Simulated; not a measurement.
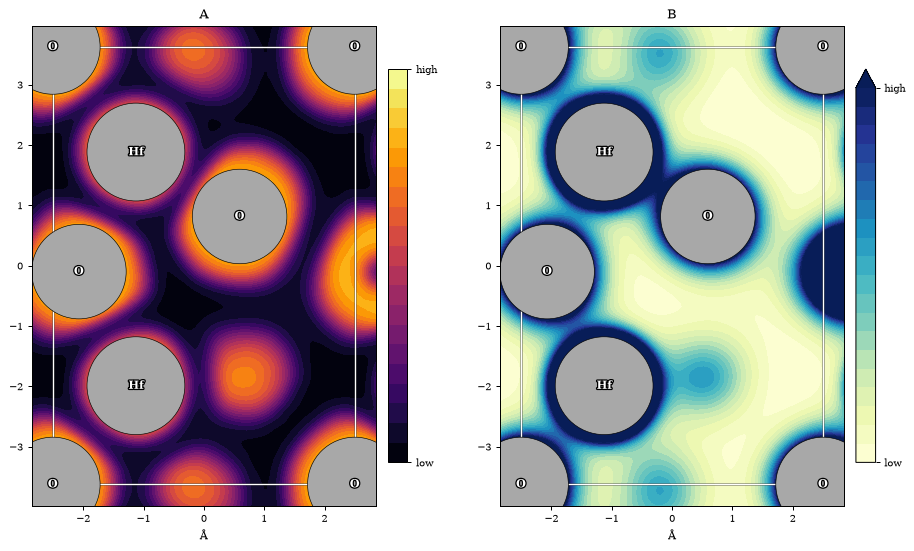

HfO₂: 2 fields on the (101) plane of the conventional cell, with unlabelled colour scales. Grey discs cover the atomic cores.

Space group Pca2₁; a cell that goes back to a database of computed crystals (as listed there, or changed since), not necessarily the ambient phase; computed pressure about 9 GPa in this cell.

These are results of Kohn-Sham DFT of a periodic cell, PBE, built-in PAW, not measurements.

Q: Which field does each panel show? The fields are: electron localisation function and valence pseudo-density.

A: Panel A: electron localisation function. Panel B: valence pseudo-density. From the grid: Hf–O (2.03 Å): ρ is about 0.9 e/Å³ halfway; the ELF peaks at about 0.85 in the valence shell of O, 0.6 Å from its nucleus, and drops to about 0.20 between the two atoms (no shared electron pair shows on this line). Hf–O (2.11 Å): ρ is about 0.71 e/Å³ halfway; the ELF peaks at about 0.85 in the valence shell of O, 0.6 Å from its nucleus, and drops to about 0.20 between the two atoms (no localised pair shows between them).

The PBE relaxation behind this (12 atoms in its input) took 1.8 min of wall time on 4 threads of Arm Neoverse N1, with a peak memory of 0.73 GiB. The command was `dft run input.yaml --threads 4 --pin off --max-ram 11264MiB --backend cpu --events-out ev --progress --plain --runs-dir out`. The host was shared with other jobs. The program was a development build.
